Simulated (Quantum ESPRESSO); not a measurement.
# Bi2S2O (P4/nmm) in Quantum ESPRESSO: reference runs

Reference runs on Bi2S2O: the cell as given.

Program: Quantum ESPRESSO 7.5. These are calculated values, not measurements. Logs are shortened: lines on timing, memory, paths and dates and some standing lists are left out, and cuts for length are marked.

## (1) Starting point

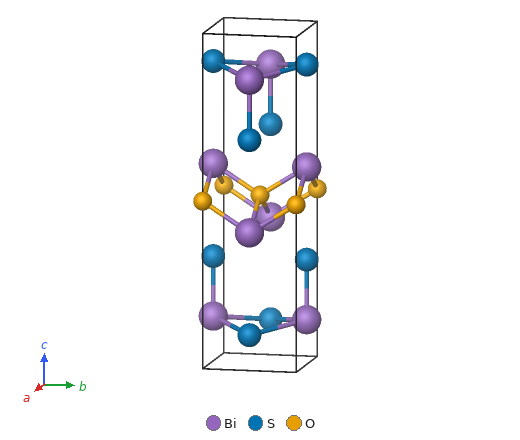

The structure, seen slightly off an axis (bismuth purple, sulfur blue, oxygen amber).

The cell comes from a database or a generator and needn't be the stable form of this composition.

## (2) Single point, PBE

The input, pw.in:

```
&CONTROL
  calculation = 'scf'
  prefix = 'pwscf'
  outdir = './tmp'
  pseudo_dir = './pseudo'
  tprnfor = .true.
  tstress = .true.
  disk_io = 'nowf'
/
&SYSTEM
  ibrav = 0
  nat = 10
  ntyp = 3
  ecutwfc = 55
  ecutrho = 440
  nbnd = 62
  occupations = 'smearing'
  smearing = 'fd'
  degauss = 0.00367493
/
&ELECTRONS
  conv_thr = 2d-09
  electron_maxstep = 120
  mixing_beta = 0.5
/
ATOMIC_SPECIES
Bi   208.9804 Bi_pbe_v1.uspp.F.UPF
S     32.0600 s_pbe_v1.4.uspp.F.UPF
O     15.9990 O.pbe-n-kjpaw_psl.0.1.UPF
CELL_PARAMETERS angstrom
   3.9541013900    0.0000000000    0.0000000000
   0.0000000000    3.9541013900    0.0000000000
   0.0000000000    0.0000000000   14.0505795800
ATOMIC_POSITIONS crystal
Bi     0.0000000000    0.5000000000    0.4109068600
Bi     0.5000000000    0.0000000000    0.5890931400
Bi     0.5000000000    0.0000000000    0.1335041700
Bi     0.0000000000    0.5000000000    0.8664958300
S      0.5000000000    0.0000000000    0.3125124800
S      0.0000000000    0.5000000000    0.6874875200
S      0.0000000000    0.5000000000    0.1056865900
S      0.5000000000    0.0000000000    0.8943134100
O      0.5000000000    0.5000000000    0.5000000000
O      0.0000000000    0.0000000000    0.5000000000
K_POINTS automatic
7 7 2 0 0 0
```

Potentials or basis: SSSP 1.3 efficiency PBE.

Command:

```bash
$ OMP_NUM_THREADS=1 mpirun -n 2 pw.x -nk 2 -in pw.in > pw.out
```

pw.out:

```text
This program is part of the open-source Quantum ESPRESSO suite
     for quantum simulation of materials; please cite
         "P. Giannozzi et al., J. Phys.:Condens. Matter 21 395502 (2009);
         "P. Giannozzi et al., J. Phys.:Condens. Matter 29 465901 (2017);
         "P. Giannozzi et al., J. Chem. Phys. 152 154105 (2020);
     in publications or presentations arising from this work. More details at

     file O.pbe-n-kjpaw_psl.0.1.UPF: wavefunction(s)  2P renormalized
     Message from routine setup:
     using ibrav=0 with symmetry is DISCOURAGED, use correct ibrav instead
[... 6 lines left out ...]
     --------------------
     sticks:   dense  smooth     PW     G-vecs:    dense   smooth      PW
     Sum        1941     973    285               230853    81681   12543

     Using Slab Decomposition

     bravais-lattice index     =            0
     lattice parameter (alat)  =       7.4722  a.u.
     unit-cell volume          =    1482.4718 (a.u.)^3
     number of atoms/cell      =           10
     number of atomic types    =            3
     number of electrons       =        96.00
     number of Kohn-Sham states=           62
     kinetic-energy cutoff     =      55.0000  Ry
     charge density cutoff     =     440.0000  Ry
     scf convergence threshold =      2.0E-09
     mixing beta               =       0.5000
     number of iterations used =            8  plain     mixing
     Exchange-correlation= SLA  PW   PBX  PBC
                           (   1   4   3   4   0   0   0)

     celldm(1)=   7.472169  celldm(2)=   0.000000  celldm(3)=   0.000000
     celldm(4)=   0.000000  celldm(5)=   0.000000  celldm(6)=   0.000000

     crystal axes: (cart. coord. in units of alat)
               a(1) = (   1.000000   0.000000   0.000000 )
               a(2) = (   0.000000   1.000000   0.000000 )
               a(3) = (   0.000000   0.000000   3.553419 )

     reciprocal axes: (cart. coord. in units 2 pi/alat)
               b(1) = (  1.000000  0.000000  0.000000 )
               b(2) = (  0.000000  1.000000  0.000000 )
               b(3) = (  0.000000  0.000000  0.281419 )

     PseudoPot. # 1 for Bi read from file:
     Bi_pbe_v1.uspp.F.UPF
     Pseudo is Ultrasoft + core correction, Zval = 15.0
     Generated by new atomic code, or converted to UPF format
     Using radial grid of  899 points,  6 beta functions with:
                l(1) =   0
                l(2) =   0
                l(3) =   1
                l(4) =   1
                l(5) =   2
                l(6) =   2
     Q(r) pseudized with  6 coefficients,  rinner =    1.000   1.000   1.000
                                                       1.000   1.000

     PseudoPot. # 2 for S  read from file:
     s_pbe_v1.4.uspp.F.UPF
     Pseudo is Ultrasoft + core correction, Zval =  6.0
     Generated by new atomic code, or converted to UPF format
     Using radial grid of  907 points,  6 beta functions with:
                l(1) =   0
                l(2) =   0
                l(3) =   1
                l(4) =   1
                l(5) =   2
                l(6) =   2
     Q(r) pseudized with  8 coefficients,  rinner =    1.300   1.300   1.300
                                                       1.300   1.300

     PseudoPot. # 3 for O  read from file:
     O.pbe-n-kjpaw_psl.0.1.UPF
     Pseudo is Projector augmented-wave + core cor, Zval =  6.0
     Generated using "atomic" code by A. Dal Corso  v.5.0.99 svn rev. 10869
     Shape of augmentation charge: BESSEL
     Using radial grid of 1095 points,  4 beta functions with:
                l(1) =   0
                l(2) =   0
                l(3) =   1
                l(4) =   1
     Q(r) pseudized with 0 coefficients

     atomic species   valence    mass     pseudopotential
     Bi               15.00   208.98040     Bi( 1.00)
     S                 6.00    32.06000     S ( 1.00)
     O                 6.00    15.99900     O ( 1.00)

     16 Sym. Ops., with inversion, found ( 8 have fractional translation)

   Cartesian axes

     site n.     atom                  positions (alat units)
         1        Bi     tau(   1) = (   0.0000000   0.5000000   1.4601243  )
         2        Bi     tau(   2) = (   0.5000000   0.0000000   2.0932948  )
         3        Bi     tau(   3) = (   0.5000000   0.0000000   0.4743963  )
         4        Bi     tau(   4) = (   0.0000000   0.5000000   3.0790229  )
         5        S      tau(   5) = (   0.5000000   0.0000000   1.1104878  )
         6        S      tau(   6) = (   0.0000000   0.5000000   2.4429313  )
         7        S      tau(   7) = (   0.0000000   0.5000000   0.3755488  )
         8        S      tau(   8) = (   0.5000000   0.0000000   3.1778704  )
         9        O      tau(   9) = (   0.5000000   0.5000000   1.7767096  )
        10        O      tau(  10) = (   0.0000000   0.0000000   1.7767096  )

     number of k points=    20  Fermi-Dirac smearing, width (Ry)=  0.0037
                       cart. coord. in units 2pi/alat
        k(    1) = (   0.0000000   0.0000000   0.0000000), wk =   0.0204082
        k(    2) = (   0.0000000   0.0000000  -0.1407095), wk =   0.0204082
        k(    3) = (   0.0000000   0.1428571   0.0000000), wk =   0.0816327
        k(    4) = (   0.0000000   0.1428571  -0.1407095), wk =   0.0816327
        k(    5) = (   0.0000000   0.2857143   0.0000000), wk =   0.0816327
        k(    6) = (   0.0000000   0.2857143  -0.1407095), wk =   0.0816327
[... 12 lines left out ...]
        k(   19) = (   0.4285714   0.4285714   0.0000000), wk =   0.0816327
        k(   20) = (   0.4285714   0.4285714  -0.1407095), wk =   0.0816327

     Dense  grid:   230853 G-vectors     FFT dimensions: (  50,  50, 180)

     Smooth grid:    81681 G-vectors     FFT dimensions: (  36,  36, 125)

     Check: negative core charge=   -0.000002

     Initial potential from superposition of free atoms

     starting charge      91.9997, renormalised to      96.0000

     negative rho (up, down):  1.643E-01 0.000E+00
     Starting wfcs are   60 randomized atomic wfcs +    2 random wfcs
     Checking if some PAW data can be deallocated...

     Self-consistent Calculation

     iteration #  1     ecut=    55.00 Ry     beta= 0.50
     Davidson diagonalization with overlap
     ethr =  1.00E-02,  avg # of iterations =  6.4

     negative rho (up, down):  1.521E-01 0.000E+00

     total energy              =    -920.36636790 Ry
     estimated scf accuracy    <       2.33085644 Ry

     iteration #  2     ecut=    55.00 Ry     beta= 0.50
     Davidson diagonalization with overlap
     ethr =  2.43E-03,  avg # of iterations =  2.0

     negative rho (up, down):  1.538E-01 0.000E+00

     total energy              =    -920.83171334 Ry
     estimated scf accuracy    <       0.60744883 Ry

     iteration #  3     ecut=    55.00 Ry     beta= 0.50
     Davidson diagonalization with overlap
     ethr =  6.33E-04,  avg # of iterations =  3.9

     negative rho (up, down):  1.546E-01 0.000E+00

     total energy              =    -920.68930135 Ry
     estimated scf accuracy    <       2.78617743 Ry

     iteration #  4     ecut=    55.00 Ry     beta= 0.50
     Davidson diagonalization with overlap
     ethr =  6.33E-04,  avg # of iterations =  3.2
[... 64 lines left out ...]
     negative rho (up, down):  1.555E-01 0.000E+00

     total energy              =    -921.01618000 Ry
     estimated scf accuracy    <       0.00000004 Ry

     iteration # 12     ecut=    55.00 Ry     beta= 0.50
     Davidson diagonalization with overlap
     ethr =  3.90E-11,  avg # of iterations =  2.2

     negative rho (up, down):  1.555E-01 0.000E+00

     total energy              =    -921.01618000 Ry
     estimated scf accuracy    <          6.1E-09 Ry

     iteration # 13     ecut=    55.00 Ry     beta= 0.50
     Davidson diagonalization with overlap
     ethr =  6.38E-12,  avg # of iterations =  2.5

     negative rho (up, down):  1.555E-01 0.000E+00

     End of self-consistent calculation

          k = 0.0000 0.0000 0.0000 ( 10191 PWs)   bands (ev):

   -14.2680 -14.2671 -14.2229 -14.2223 -14.2050 -14.2017 -14.1522 -14.1522
   -14.1490 -14.1490 -14.0790 -13.9235 -13.9176 -13.9176 -13.8936 -13.8932
   -13.8565 -13.8541 -13.8541 -13.8302 -10.3430  -7.9944  -5.4308  -5.0909
    -3.5463  -3.2535  -1.0898   0.2502   0.6615   1.6079   3.5076   3.5076
     4.7210   5.3148   5.3148   5.6522   5.6522   6.0429   6.2542   6.3982
     6.3982   7.1062   7.4906   7.4906   7.5967   7.6720   7.8355   7.8355
    10.0843  10.8252  12.4842  12.6840  12.6840  12.8906  13.4587  13.5425
    13.5425  13.6055  13.9815  13.9815  15.0742  15.0742

          k = 0.0000 0.0000-0.1407 ( 10286 PWs)   bands (ev):

   -14.2680 -14.2672 -14.2229 -14.2223 -14.2050 -14.2017 -14.1522 -14.1522
   -14.1491 -14.1491 -14.0790 -13.9235 -13.9177 -13.9177 -13.8936 -13.8932
   -13.8565 -13.8541 -13.8541 -13.8302 -10.3430  -7.9945  -5.4440  -5.0639
    -3.6573  -3.1380  -1.0925   0.0422   1.0343   1.4220   3.5077   3.5077
     4.6812   5.3041   5.3041   5.6690   5.6690   6.2419   6.2542   6.3942
     6.3942   6.9685   7.4710   7.4710   7.4987   7.6802   7.8532   7.8532
    10.1834  10.9502  12.4205  12.7696  12.7696  12.8986  13.1266  13.2839
    13.2839  13.5764  14.2125  14.2125  15.0185  15.0185

          k = 0.0000 0.1429 0.0000 ( 10213 PWs)   bands (ev):

   -14.2624 -14.2616 -14.2266 -14.2260 -14.2010 -14.1980 -14.1543 -14.1518
   -14.1516 -14.1490 -14.0739 -13.9228 -13.9160 -13.9089 -13.8986 -13.8848
   -13.8733 -13.8693 -13.8453 -13.8322 -10.2125  -8.0788  -5.2721  -4.9387
    -3.4390  -3.1982  -1.2683  -0.0468   0.2253   1.1577   3.5432   3.6385
     4.5238   5.3752   5.5082   5.8389   5.8632   6.2097   6.2505   6.3500
     6.4761   6.7254   7.4241   7.5559   7.5650   7.6954   7.8765   7.8867
    10.7784  11.1987  12.1127  12.2962  12.4273  12.5207  12.8440  12.9011
    13.4471  13.6118  13.6741  14.5096  14.5658  14.6318
[... 168 lines left out ...]
   -14.2733 -14.2733 -14.2075 -14.2075 -14.1713 -14.1712 -14.1628 -14.1627
   -14.1582 -14.1581 -14.0760 -14.0688 -13.8970 -13.8943 -13.8632 -13.8614
   -13.8520 -13.8513 -13.8373 -13.8334  -8.8473  -8.7122  -3.3650  -3.2779
    -3.0015  -2.9721  -1.8839  -1.7501  -0.8132  -0.7297   3.2468   3.4501
     3.5606   3.5866   3.9494   4.1456   4.6720   5.2129   5.8361   5.9599
     6.2616   6.4352   7.0366   7.0442   7.1352   7.1795   7.4429   7.5679
    11.4810  11.6719  12.2851  12.3334  13.0197  13.0323  13.1512  13.2108
    13.6892  13.9619  14.8663  14.9311  14.9383  15.1804

          k = 0.4286 0.4286-0.1407 ( 10258 PWs)   bands (ev):

   -14.2733 -14.2733 -14.2075 -14.2075 -14.1714 -14.1712 -14.1628 -14.1627
   -14.1582 -14.1581 -14.0760 -14.0688 -13.8970 -13.8944 -13.8632 -13.8614
   -13.8520 -13.8513 -13.8373 -13.8334  -8.8473  -8.7122  -3.3634  -3.2791
    -3.0014  -2.9738  -1.8818  -1.7488  -0.7845  -0.7629   3.2176   3.3727
     3.6785   3.7924   3.8461   3.9964   4.7225   5.2509   5.8741   5.9488
     5.9961   6.5105   7.0495   7.1322   7.1440   7.2053   7.4604   7.5501
    11.6065  11.8371  12.1699  12.2707  12.6342  12.7429  13.1294  13.3202
    14.0715  14.0937  14.7206  14.8654  14.9707  15.2700

     the Fermi energy is     9.1135 ev

!    total energy              =    -921.01618000 Ry
     estimated scf accuracy    <          1.0E-10 Ry
     smearing contrib. (-TS)   =      -0.00000014 Ry
     internal energy E=F+TS    =    -921.01617986 Ry

     The total energy is F=E-TS. E is the sum of the following terms:
     one-electron contribution =    -339.68043902 Ry
     hartree contribution      =     228.61414496 Ry
     xc contribution           =    -307.26604641 Ry
     ewald contribution        =    -483.63432951 Ry
     one-center paw contrib.   =     -19.04950987 Ry

     convergence has been achieved in  13 iterations

     negative rho (up, down):  1.555E-01 0.000E+00

     Forces acting on atoms (cartesian axes, Ry/au):

     atom    1 type  1   force =     0.00000000    0.00000000   -0.01491216
     atom    2 type  1   force =     0.00000000    0.00000000    0.01491216
     atom    3 type  1   force =     0.00000000    0.00000000   -0.00282428
     atom    4 type  1   force =     0.00000000    0.00000000    0.00282428
     atom    5 type  2   force =     0.00000000    0.00000000    0.00337905
     atom    6 type  2   force =     0.00000000    0.00000000   -0.00337905
     atom    7 type  2   force =     0.00000000    0.00000000   -0.00147865
     atom    8 type  2   force =     0.00000000    0.00000000    0.00147865
     atom    9 type  3   force =     0.00000000    0.00000000    0.00000000
     atom   10 type  3   force =     0.00000000    0.00000000    0.00000000

     Total force =     0.022089     Total SCF correction =     0.000023

     Computing stress (Cartesian axis) and pressure

     negative rho (up, down):  1.555E-01 0.000E+00
          total   stress  (Ry/bohr**3)                   (kbar)     P=       20.15
   0.00013798   0.00000000   0.00000000           20.30        0.00        0.00
   0.00000000   0.00013798   0.00000000            0.00       20.30        0.00
   0.00000000   0.00000000   0.00013498            0.00        0.00       19.86

=------------------------------------------------------------------------------=
   JOB DONE.
=------------------------------------------------------------------------------=
```

Wall time 2 min (2 MPI ranks of Intel Xeon 6975P-C (Granite Rapids), shared host); peak memory 1.3 GiB.

Results:

```yaml
Free_energy: -12531.0635 eV
Pressure: 2.0 GPa
Largest_force: 0.383 eV/Å
Band_gap_on_the_k_mesh: 1.15 eV, direct
```

Forces in eV/Å, atoms in the order of the input:
```
Bi   0.000  0.000 -0.383
Bi   0.000  0.000  0.383
Bi   0.000  0.000 -0.073
Bi   0.000  0.000  0.073
S    0.000  0.000  0.087
S    0.000  0.000 -0.087
S    0.000  0.000 -0.038
S    0.000  0.000  0.038
O    0.000  0.000  0.000
O    0.000  0.000  0.000
```

Caveat: spin-orbit coupling is left out, which as a rule narrows the gap of such compounds by several tenths of an eV; an odd mesh through Γ misses points on the zone boundary, where band edges often lie; this functional lacks dispersion, which binds the layers, so the pressure and a relaxed spacing across them are unreliable.
